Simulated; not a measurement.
## Geometry relaxation of MgO (part 2 of 2)

The same run, continued: MgO (2 atoms in the cell); DFT PBE, scalar-relativistic, plane waves, PAW, no spin polarisation; cutoff 420 eV, 10×10×10 k-mesh, Gaussian smearing of 0.02 eV. The structure derives from a Materials Project entry.

## The program's output, continued
```
SCF iter   1: F=—  HF=-2494.138980 eV  |F-HF|=—  |Δ(HF+E_count)|=         —  Δρ=2.75e-5  dr2=2.31e-8  ethr=1.26e-7  ⟨swp⟩=3.0  Hψ=4856  notcnv=0
preconditioner: auto → none  [insulator: Δε(μ)=4.462 eV  Ē_g=18.204 eV  σ=0.020 eV  W_gap=1.00  n_scr=8 (ndim 8)  ℏωp=23.9 eV  f_vac=0.000  D(μ)=0.00/eV (n_scr^D=0)  ε∞_Penn≈2.7]
SCF iter   2: F=—  HF=-2494.138969 eV  |F-HF|=—  |Δ(HF+E_count)|=   1.08e-5  Δρ=1.19e-5  dr2=3.46e-9  ethr=1.44e-10  ⟨swp⟩=2.0  Hψ=939  notcnv=0
SCF iter   3: F=—  HF=-2494.138969 eV  |F-HF|=—  |Δ(HF+E_count)|=   8.79e-9  Δρ=2.76e-6  dr2=1.78e-10  ethr=2.17e-11  ⟨swp⟩=2.0  Hψ=752  notcnv=0
iter 4 did not close the SCF: its close was put off for the readings that it lacked (scf_convergence_deferred on its scf_iter line)
SCF iter   4: F=-2494.138969 eV  HF=-2494.138969 eV  |F-HF|=5.00e-12  |Δ(HF+E_count)|=  5.98e-10  Δρ=1.89e-7  dr2=1.47e-12  ethr=1.11e-12  ⟨swp⟩=2.0  Hψ=752  notcnv=0
iter 5 did not close the SCF: its close was put off for the readings that it lacked (scf_convergence_deferred on its scf_iter line)
SCF iter   5: F=-2494.138969 eV  HF=-2494.138969 eV  |F-HF|=4.55e-13  |Δ(HF+E_count)|=  5.46e-12  Δρ=4.91e-8  dr2=1.72e-13  ethr=1.00e-12  ⟨swp⟩=1.0  Hψ=564  notcnv=0
iter 6 did not close the SCF: its close was put off for the readings that it lacked (scf_convergence_deferred on its scf_iter line)
SCF iter   6: F=-2494.138969 eV  HF=-2494.138969 eV  |F-HF|=0.00e0  |Δ(HF+E_count)|=  4.55e-13  Δρ=1.56e-9  dr2=2.22e-16  ethr=1.00e-12  ⟨swp⟩=1.0  Hψ=564  notcnv=0
iter 7 did not close the SCF: its close was put off for the readings that it lacked (scf_convergence_deferred on its scf_iter line)
SCF iter   7: F=-2494.138969 eV  HF=-2494.138969 eV  |F-HF|=9.09e-13  |Δ(HF+E_count)|=  4.55e-13  Δρ=2.55e-10  dr2=3.61e-18  ethr=1.00e-12  ⟨swp⟩=1.0  Hψ=564  notcnv=0
SCF iter   8: F=-2494.138969 eV  HF=-2494.138969 eV  |F-HF|=4.55e-13  |Δ(HF+E_count)|=    0.00e0  Δρ=5.40e-11  dr2=3.80e-19  ethr=1.00e-12  ⟨swp⟩=1.9  Hψ=1360  notcnv=0
SCF 7 converged in 8 iterations: F = -2494.138969 eV  dr2 = 3.80e-19
relax step   7: F+E_penalty+E_count = -2494.13896890 eV  Δ(F+E_penalty+E_count) = -2.301e-4 eV  max|allowed force component| = 5.555e-30 eV/Å  Δτ_max = 0.0000 Å  P = +0.025 GPa  Ω = 19.240 Å³  stress off target by 2.53e-2 GPa  SCF on the basis re-selected at this cell (its energy is not comparable with the rows above)  (8 SCF iters)
```

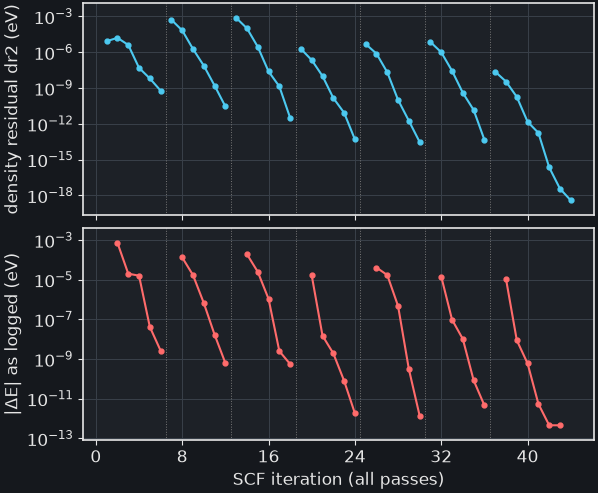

*Convergence of the self-consistent field: density residual dr2 and size of the energy change against the SCF iteration. The dotted lines part the SCF passes of the relaxation: geometry steps, rejected trials and re-solves on a re-selected basis.*

The 7 passes take 6 to 8 iterations each, 44 in all.

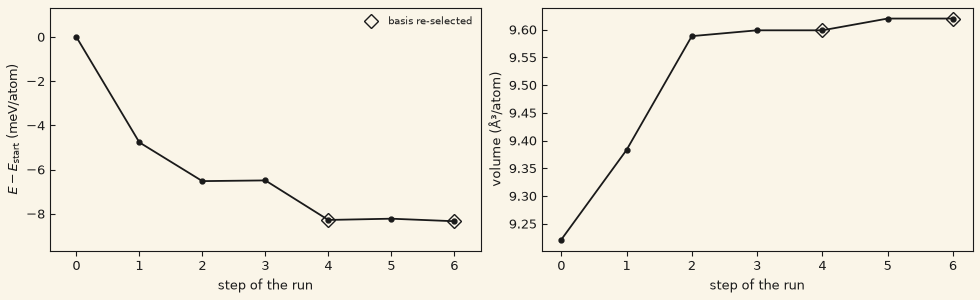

*Progress of the relaxation, step by step (the first geometry is step 0 here and step 1 in the log).*

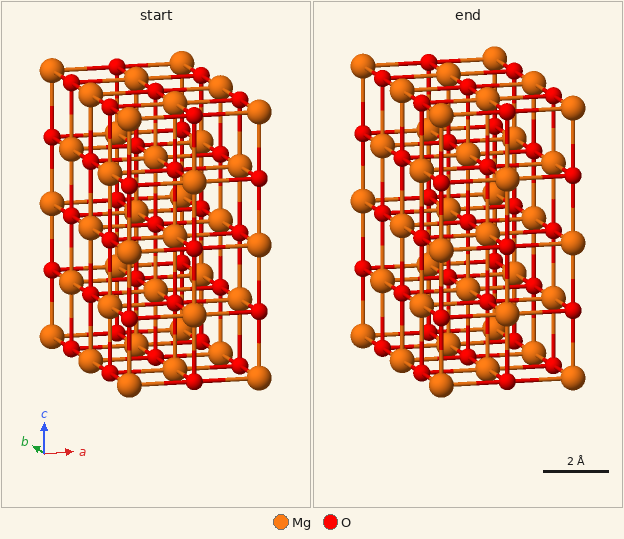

*Before (left) and after (right) the relaxation, at one scale (ball-and-stick view of the cell 4 times as large as that of the calculation, set on its symmetry axes, repeated 1 × 2 × 2, seen slightly off an axis).*

No atom moves by more than 0.005 Å relative to the cell. The drawn cell changes as follows: a = b = c 4.194 → 4.254 Å (+1.4 %); the volume changes by +4.3 %. Among the contacts that change: Mg1–O2 2.097 → 2.127 Å. The space group stays Fm-3m (No. 225). The energy falls by 8.2 meV per atom in 4 geometry steps. All forces vanish by symmetry, so only the cell relaxes. The pressure goes from 6.91 to 0.03 GPa. 1 further SCF at an unchanged geometry re-selected the plane-wave basis for the new cell. The energy change given includes the shifts at the re-selections in mid-walk, which come without any move. A last SCF at the same geometry on a re-selected plane-wave basis shifts the energy by −0.1 meV per atom. (Atoms are counted from 1 in the order of the input.)

```
basis re-selected at this cell: Δ(F+E_penalty+E_count) = -2.301e-4 eV, ΔP = +0.008 GPa vs the last step (what re-selecting the basis moved, of the pressure what is left beyond the Pulay correction that the steps carried, after the strain that the cell walked since its last selection, with what the two solves' SCF thresholds leave and, on support functions, any second-order correction that the steps lacked; it is no measure of the basis error at this ecutwfc). This SCF's stress stands 2.53e-2 GPa from its target on what of the cell is left free (relax.cell.stress_tol is 5.00e-2 GPa) and its largest allowed force component is 5.55e-30 eV/Å (relax.f_tol is 5.00e-3 eV/Å): within both
SCF converged after 8 iterations
Free energy (F): -2494.138969 eV
Harris-Foulkes:  -2494.138969 eV  (|F-HF|=4.55e-13)
Internal energy: -2494.138969 eV  (E = F + TS)
E sigma→0 (E₀):  -2494.138969 eV
Fermi energy:    10.006632 eV
--- Per-component energies (eV) ---
  E_band       = -298.628652
  E_kinetic    = 255.007510
  E_local      = -1620.899794  (includes V_loc(G=0)·N_el)
  E_nonlocal   = 142.755894
  E_hartree    = 560.941541
  E_xc         = -105.024079
  E_vxc        = -134.567981  (∫ρ·V_xc dr)
  E_paw        = -450.143865  (= ΣΔE_a)
  E_vpaw       = -62.809833  (= ΣTr[D̂ρ^β])
  E_aug_tail   = 0.002471  (compensation charges beyond the density's cutoff)
  E_ewald      = -1276.778647
  E_smearing   = -0.000000  (= −TS)
  E_closure    = 0.000000  (closes the sum)
  Σ components = -2494.138969   (vs F -2494.138969, Δ=0.00e0)
--- Forces (eV/Å), atoms counted from 1 ---
  atom   1  Mg    -0.00000000    -0.00000000    -0.00000000
  atom   2  O      0.00000000    -0.00000000    -0.00000000
  max |Σ_I F_I| component: 1.20e-29 eV/Å
--- Stress (GPa, compression-positive) ---
        0.025302      -0.000000      -0.000000
       -0.000000       0.025302      -0.000000
       -0.000000      -0.000000       0.025302
  P = ⅓ Tr σ = 0.0253 GPa (0.253 kbar)
--- Band table (eV; the first three rows and the last of 47) ---
  k-point 0: bands = ["-64.6263", "-31.3508", "-31.3508", "-31.3508", "-9.3303", "7.7755", "7.7755", "7.7755", "12.2376", "23.4267", "23.4267", "23.4267"]
  k-point 1: bands = ["-64.6256", "-31.3581", "-31.3515", "-31.3515", "-9.2270", "7.1301", "7.7110", "7.7110", "12.8682", "22.1804", "23.6544", "23.6544"]
  k-point 2: bands = ["-64.6237", "-31.3774", "-31.3535", "-31.3535", "-8.9436", "5.8420", "7.5492", "7.5492", "14.0669", "20.6588", "24.1015", "24.1015"]
  k-point 46: bands = ["-64.6164", "-31.4021", "-31.3900", "-31.3780", "-7.8230", "4.5627", "5.3429", "6.1004", "18.6409", "19.2870", "19.7345", "23.3293"]
--- Relaxed structure (5 steps of the walk, 5 accepted, 2 SCFs on fresh bases) ---
  F+E_penalty+E_count = -2494.13896890 eV   max|allowed force component| = 5.555e-30 eV/Å   (the final SCF, on the basis selected at the relaxed cell)
  cell:  # Å, volume = 19.2401 Å³
    - [8.407363854277724e-34, 2.1267948278081343, 2.1267948278081343]
    - [2.1267948278081343, 5.5412170857739545e-34, 2.1267948278081343]
    - [2.1267948278081343, 2.1267948278081343, 1.1783047826071053e-33]
  atoms:
    - { symbol: Mg, position: [-4.424684116516337e-36, 4.903028345322224e-36, 3.9463398876799965e-36] }
    - { symbol: O, position: [0.5, 0.5, 0.5] }
```

## Trajectory as extended XYZ (Å, eV, eV/Å), 7 frames, from step=1 to step=7
```
2
Lattice="0.0000 2.0970 2.0970 2.0970 0.0000 2.0970 2.0970 2.0970 0.0000" Properties=species:S:1:pos:R:3:forces:R:3 step=1 energy=-2494.12230 pressure_GPa=6.91
Mg    0.0000    0.0000    0.0000    0.0000   0.0000   0.0000
O     2.0970    2.0970    2.0970    0.0000   0.0000   0.0000
2
Lattice="0.0000 2.1092 2.1092 2.1092 0.0000 2.1092 2.1092 2.1092 0.0000" Properties=species:S:1:pos:R:3:forces:R:3 step=2 energy=-2494.13183 pressure_GPa=3.80
Mg    0.0000    0.0000    0.0000    0.0000   0.0000   0.0000
O     2.1092    2.1092    2.1092    0.0000   0.0000   0.0000
2
Lattice="0.0000 2.1245 2.1245 2.1245 0.0000 2.1245 2.1245 2.1245 0.0000" Properties=species:S:1:pos:R:3:forces:R:3 step=3 energy=-2494.13534 pressure_GPa=0.18
Mg    0.0000    0.0000    0.0000    0.0000   0.0000   0.0000
O     2.1245    2.1245    2.1245    0.0000   0.0000   0.0000
2
Lattice="0.0000 2.1252 2.1252 2.1252 0.0000 2.1252 2.1252 2.1252 0.0000" Properties=species:S:1:pos:R:3:forces:R:3 step=4 energy=-2494.13528 pressure_GPa=0.01
Mg    0.0000    0.0000    0.0000    0.0000   0.0000   0.0000
O     2.1252    2.1252    2.1252    0.0000   0.0000   0.0000
2
Lattice="0.0000 2.1252 2.1252 2.1252 0.0000 2.1252 2.1252 2.1252 0.0000" Properties=species:S:1:pos:R:3:forces:R:3 step=5 energy=-2494.13885 pressure_GPa=0.35
Mg    0.0000    0.0000    0.0000    0.0000   0.0000   0.0000
O     2.1252    2.1252    2.1252    0.0000   0.0000   0.0000
2
Lattice="0.0000 2.1268 2.1268 2.1268 0.0000 2.1268 2.1268 2.1268 0.0000" Properties=species:S:1:pos:R:3:forces:R:3 step=6 energy=-2494.13874 pressure_GPa=0.02
Mg    0.0000    0.0000    0.0000    0.0000   0.0000   0.0000
O     2.1268    2.1268    2.1268    0.0000   0.0000   0.0000
2
Lattice="0.0000 2.1268 2.1268 2.1268 0.0000 2.1268 2.1268 2.1268 0.0000" Properties=species:S:1:pos:R:3:forces:R:3 step=7 energy=-2494.13897 pressure_GPa=0.03
Mg    0.0000    0.0000    0.0000    0.0000   0.0000   0.0000
O     2.1268    2.1268    2.1268    0.0000   0.0000   0.0000
```

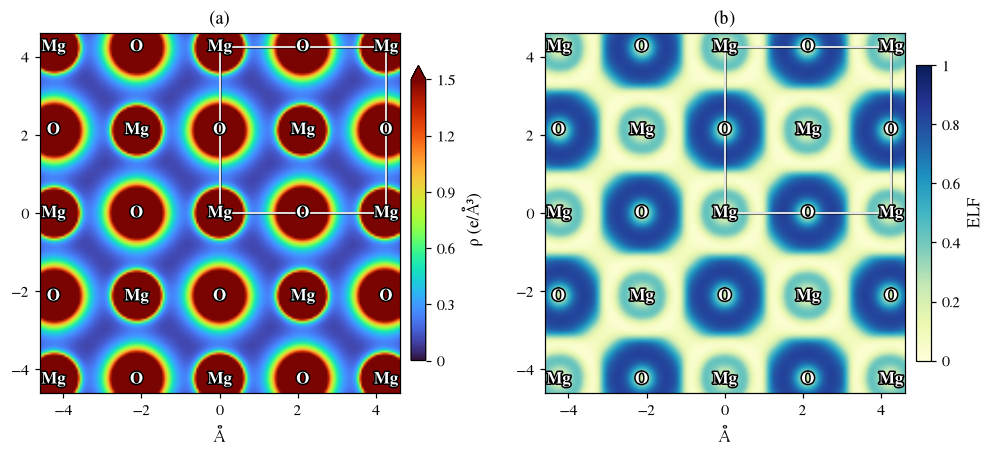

*(a) valence electron density; (b) electron localisation function on the (001) plane of the conventional cell.*

The plane passes through Mg and O nuclei. Mg–O (2.13 Å): the density is about 0.32 e/Å³ at the midpoint; the ELF is about 0.35 at the midpoint, which marks ionic bonding with no shared pair. Away from the nuclei the density in this plane falls to 0.11 e/Å³ at its lowest. In a PAW calculation such maps are meaningful between the atoms, not at the nuclei.

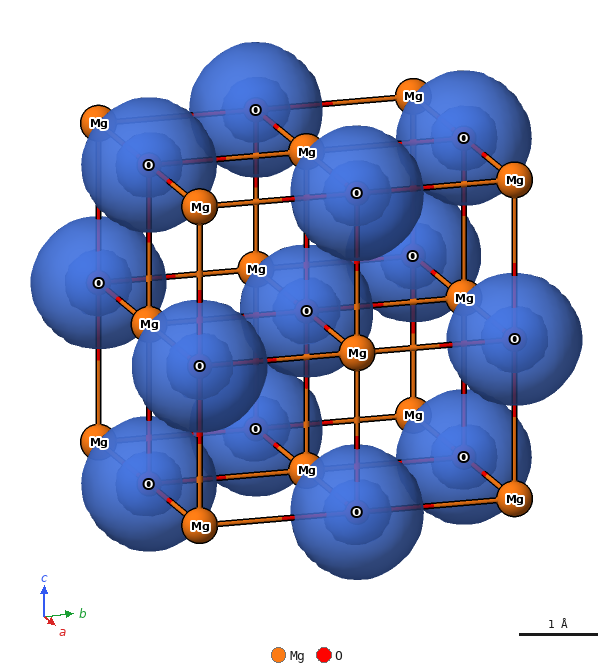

*Isosurface of the ELF at 0.75 (blue), seen slightly off an axis. Core shells and regions of very low density are left out. Sticks mark near contacts. The outline is the cell set on symmetry axes.*

Values along some short contacts:

This output came from the following input.

## The input
```yaml
crystal:
  lattice:
    - [0.0, 2.09700139, 2.09700139]
    - [2.09700139, 0.0, 2.09700139]
    - [2.09700139, 2.09700139, 0.0]
  atoms:
    - { symbol: Mg, position: [0.0, 0.0, 0.0] }
    - { symbol: O, position: [0.5, 0.5, 0.5] }
basis:
  ecutwfc: 420
kpoints:
  mp_grid: { grid: [10, 10, 10] }
hamiltonian:
  xc: pbe
scf:
  occupations: { method: gaussian, width: 0.02 }
output:
  forces: true
  stress: true
  eigenvalues: true
  write_density: true
  write_potential: true
  elf: true
  volumetric_format: npy
relax:
  adjacent_minimum: "off"
  f_tol: 0.005
  max_steps: 80
  cell: { stress_tol: 0.05 }
```

Launch command:
```bash
dft run input.yaml --threads 4 --pin off --max-ram 8192MiB --backend cpu --events-out ev --progress --plain --runs-dir out
```

## Results in brief

- outcome: converged
- space group (tolerance 0.01 Å): Fm-3m (225)
- electrons treated: 16
- free energy: −2494.1390 eV
- Fermi energy: 10.007 eV
- gap on the k-point mesh: 4.46 eV
- pressure: 0.03 GPa
- final volume: 19.24 Å³
- largest force (length of the vector) at the end: under 0.001 eV/Å
- final cell: a = 3.008 Å, b = 3.008 Å, c = 3.008 Å, α = 60.00°, β = 60.00°, γ = 60.00°
- hardware: 4 threads of AMD EPYC (Zen 3), 189 GiB of memory available, shared host
- wall time: 8.4 s (CPU time 17 s)
- peak memory: 0.31 GiB
